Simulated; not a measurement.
## LaBi: an electron-density study

Space group Fm-3m; the calculation finds a residual pressure of about 2 GPa at this fixed cell.

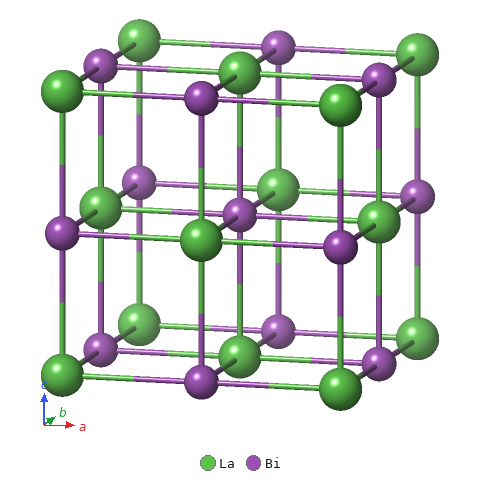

The conventional cell.

The calculation's input:

```
crystal:
  lattice:
    - [0.0, 3.2825, 3.2825]
    - [3.2825, 0.0, 3.2825]
    - [3.2825, 3.2825, 0.0]
  atoms:
    - { symbol: La, position: [0.0, 0.0, 0.0] }
    - { symbol: Bi, position: [0.5, 0.5, 0.5] }
basis:
  ecutwfc: 500
  fft_grid_basis: typed
kpoints:
  mp_grid: { grid: [10, 10, 10] }
hamiltonian:
  xc: pbe
scf:
  occupations: { method: gaussian, width: 0.05 }
output:
  forces: true
  stress: true
  eigenvalues: true
  bader: true
  write_density: true
  volumetric_format: npy
  elf: true
```

Launched as:

```sh
dft run input.yaml --threads 1 --pin off --max-ram 2560MiB --backend cpu --events-out ev --progress --plain --runs-dir out
```

The picture shows the conventional cell (a = 6.57 Å, b = 6.57 Å, c = 6.57 Å, α = 90.00°, β = 90.00°, γ = 90.00°).

Level of theory: DFT PBE, scalar-relativistic, plane waves, PAW.

Core electrons are frozen (PAW), so the maps are meaningful between the atoms, not at the nuclei.

### 1. Bonding charge

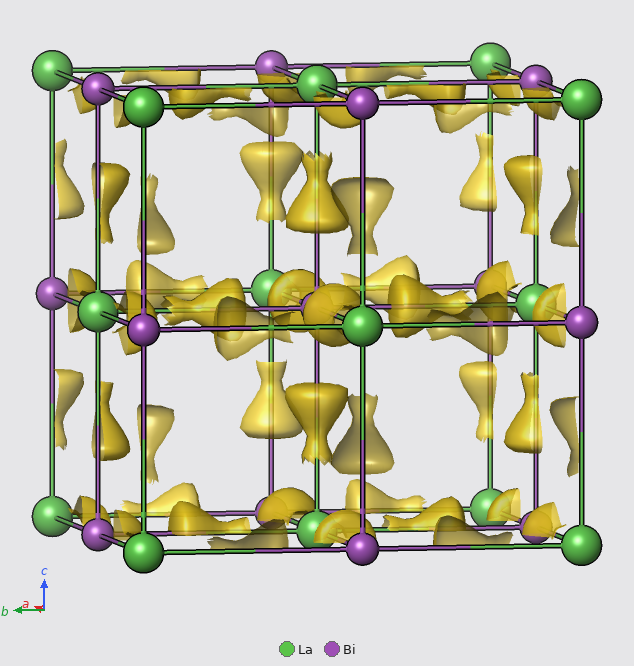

Density of the crystal less the sum of free-atom densities: yellow surfaces at +0.03, none at −0.03 e/Å³, in the conventional cell seen at an oblique angle (the regions close to the nuclei are left out). Cores are masked to 1.0 Å (La) and 0.9 Å (Bi).

What does the deformation density say about the bonding?

Bi–La (3.28 Å): Δρ is +0.04 e/Å³ at the midpoint.
- Over the whole cell, outside the masked cores, the largest gain, 0.04 e/Å³, lies 1.4 Å from a bismuth nucleus and 1.9 Å from a lanthanum one, and the largest loss, 0.03 e/Å³, lies 1.5 Å from a lanthanum nucleus.
- The rearranged charge, half the integral of |Δρ|, is about 0.24 e an atom.
- Bader charges: La +1.41 and Bi −1.41 e. Among metals such charges hang on how the charge between the atoms is shared out.

### 2. States by energy

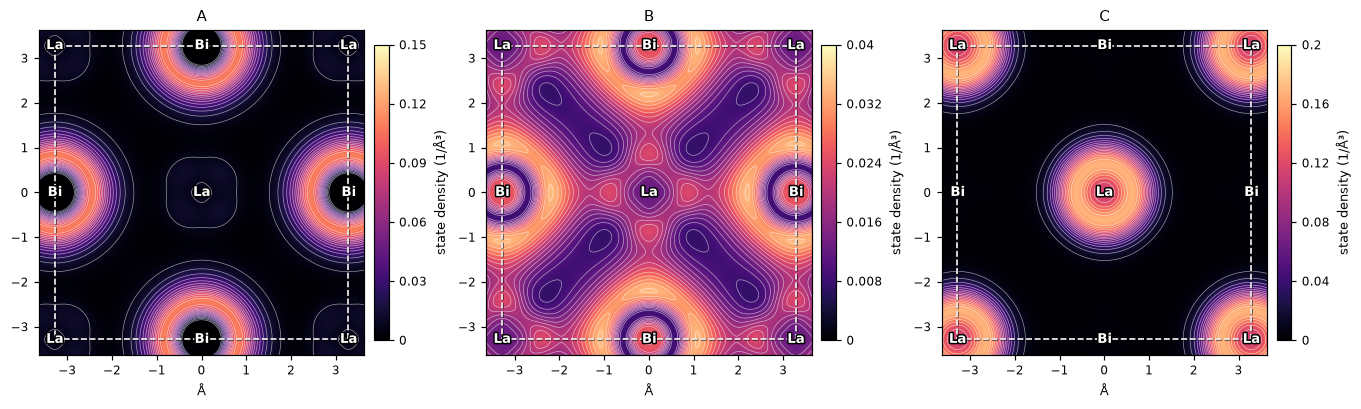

LaBi: densities of the states in three energy windows, on the (001) plane of the conventional cell.

Match the panels to the energy ranges (zero at the Fermi level): −16.74 to −16.29 eV, −10.5 to −9.4 eV and −2.2 to −1.1 eV.

Panel A: −10.5 to −9.4 eV, a separate group of bands, mainly Bi 6s (80 %) and La 5d (10 %).
Panel B: −2.2 to −1.1 eV, the middle third of the occupied valence band, mainly Bi 6p (60 %) and La 5d (35 %).
Panel C: −16.74 to −16.29 eV, a separate group of bands (semicore or deep states), mainly La 5p (over 95 %).
The characters are Löwdin shares on a minimal set of atomic orbitals.

### 3. Change of volume

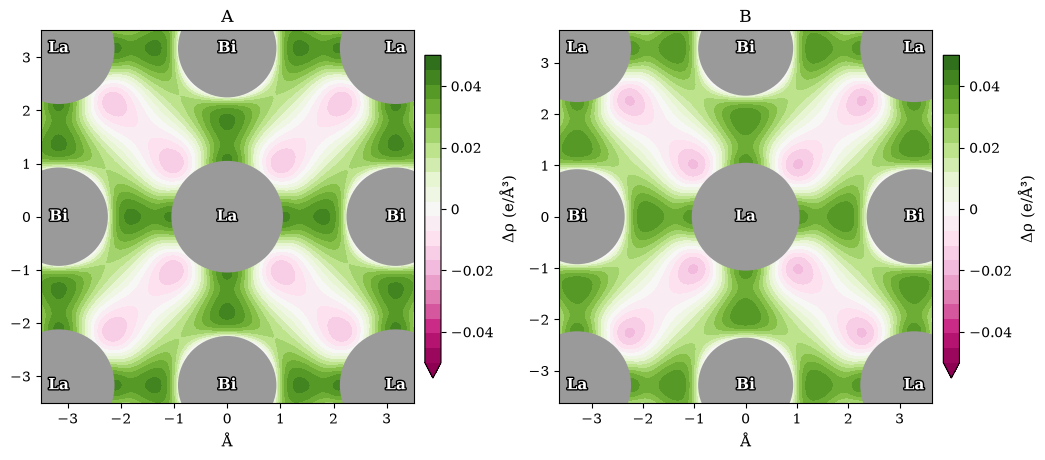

LaBi: deformation density on the (010) plane of the conventional cell at two volumes, with the same fractional coordinates and one colour scale. Grey discs cover the cores. Panel A has 90 % of the volume of panel B.

What changes between the database cell and the scaled one?

From B to A, Bi–La goes from 3.28 to 3.17 Å, and Δρ at its midpoint from +0.037 to +0.040 e/Å³.
- The pressure is 2.3 GPa in B and 9.6 GPa in A.
- The rearranged charge is 0.24 e an atom in B and 0.23 e in A.

### 4. Moving an atom

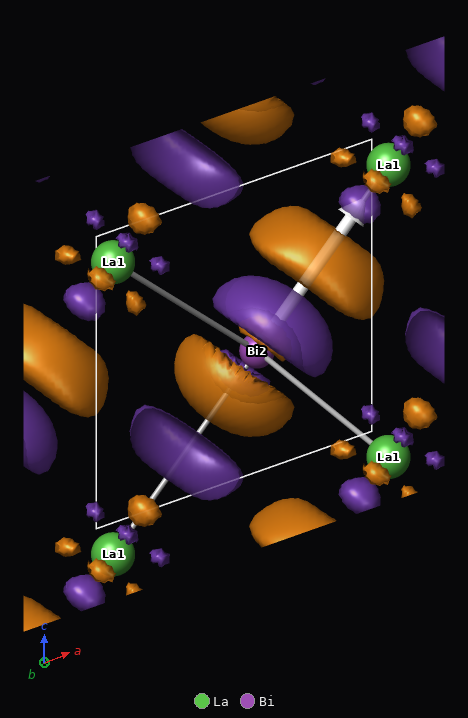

Bi2 was moved by 0.15 Å along [1 −1 1] in the axes of the cell drawn (arrow, not to scale). Change of the density less the rigid motion of the neutral atom's own density: orange surfaces at +0.006 and purple ones at −0.006 e/Å³, in the cell of the calculation (origin moved) seen along the b axis.

How do the electrons respond beyond following the atom?

About 0.11 e is rearranged in the cell. Outside the cores the largest gain lies at the edge of the masked core of Bi, and the largest loss lies there too, on other sides.

What restoring force does the calculation give for this move?

The force on it changes by 0.60 eV/Å along the move, against it: a stiffness of about 4 eV/Å² for this sublattice shift.

### 5. Putting it together

The two pressures give a mean stiffness −ΔP/Δln V of about 70 GPa over this range, with the atoms held at their fractional positions.

Time and hardware: 4 timed runs behind this (inputs of 2 atoms) took 5.1 to 28 s of wall time each, on one thread of Arm Neoverse V1. The hosts were shared, and the program was a development build.
